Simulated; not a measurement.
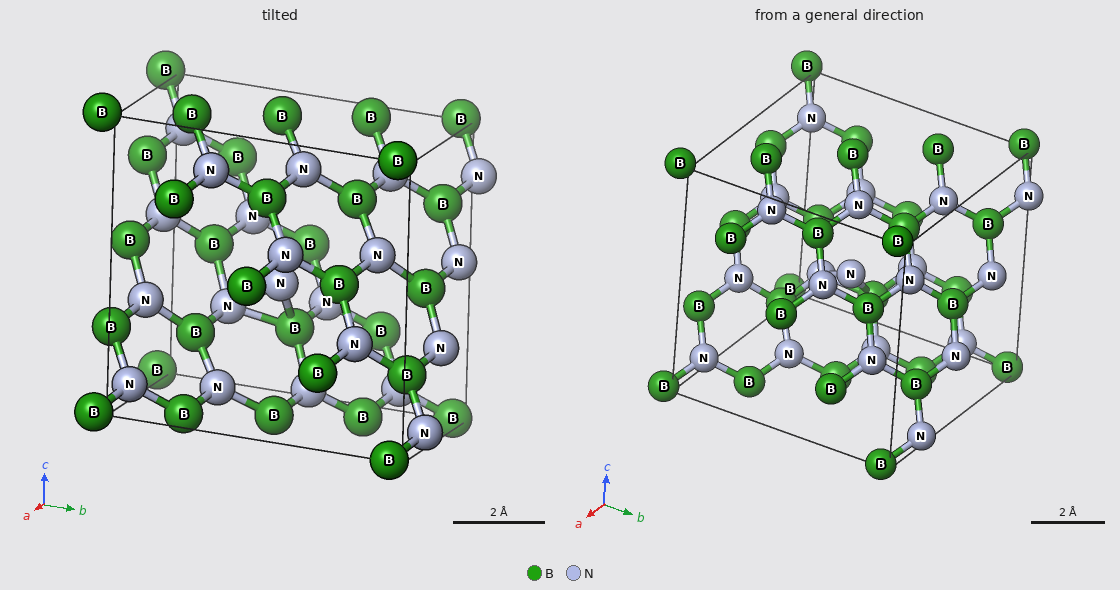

Drawn in the ball-and-stick manner and seen slightly off an axis and from a general direction. The edges of the supercell are marked. The host is BN, in a cell of 32 sites, and the cell is neutral.

What defect is present?

Answer. An interstitial nitrogen atom. It is bonded to one B and one N in a bent arrangement (about 1.5 Å to B, 1.6 Å to N).

All computed values are from the program, DFT PBE+D3(BJ), scalar-relativistic, plane waves, PAW. Settings: a cutoff energy of 420 eV, k-mesh 2×2×2, Gaussian smearing of 0.01 eV, collinear spins.

Does the defective cell carry a moment?

Answer. Yes, a net moment of 1.0 μB per cell in this solution.

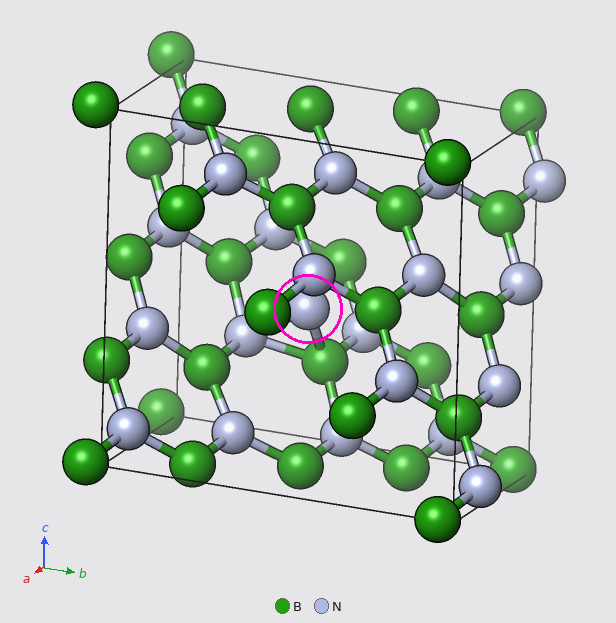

The same cell with a ring at the defect's site.

The atoms were relaxed in the host's cell with DFT PBE+D3(BJ), scalar-relativistic, plane waves, PAW.

The PBE+D3(BJ) relaxation behind this (33 atoms in its input) needed 2 min (wall time) on 4 threads of Arm Neoverse V2, with a peak memory of 0.89 GiB. The machine was shared, and the program was a development build.
